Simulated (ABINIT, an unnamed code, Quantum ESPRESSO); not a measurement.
Misses of the computed equilibrium volume against measured values for 8 crystals, in order of the measured value (11.81 to 33.71 Å³/atom). Calculated with ABINIT, the unnamed code, Quantum ESPRESSO for static lattices; spin-orbit coupling is off unless named.

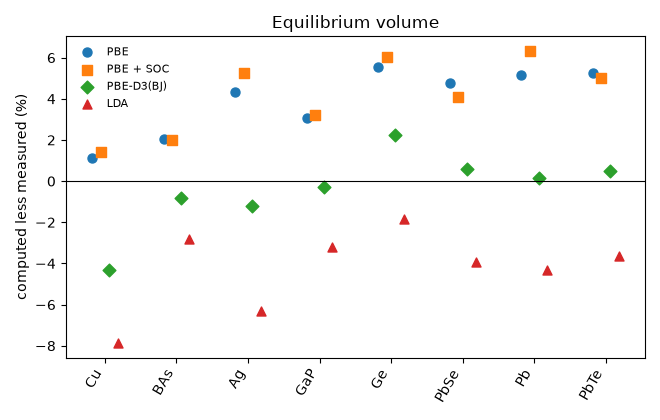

Q: Read the plot: how do the levels err?

A: PBE-D3(BJ) lies closest. Mean absolute errors: PBE-D3(BJ) 1.3, PBE 3.9, PBE + SOC 4.2, LDA 4.2 %; mean signed errors: PBE +3.9, PBE + SOC +4.2, PBE-D3(BJ) -0.4, LDA -4.2. The worst miss is LDA on Cu (-7.9). Measured values as reported or quoted in COD entry, doi:10.1063/1.1698520; COD entry, doi:10.1107/S0021889875010965; pmc:10995952, doi:10.1021/acs.cgd.3c01337; arxiv:1906.04101; COD entry, doi:10.1107/S0108270187091509; pmc:10701875, doi:10.1021/acsomega.3c06502; arxiv:1608.01376; pmc:10490242, doi:10.3390/nano13172448.

The unnamed code was a development build. Quantum ESPRESSO was version 7.5.
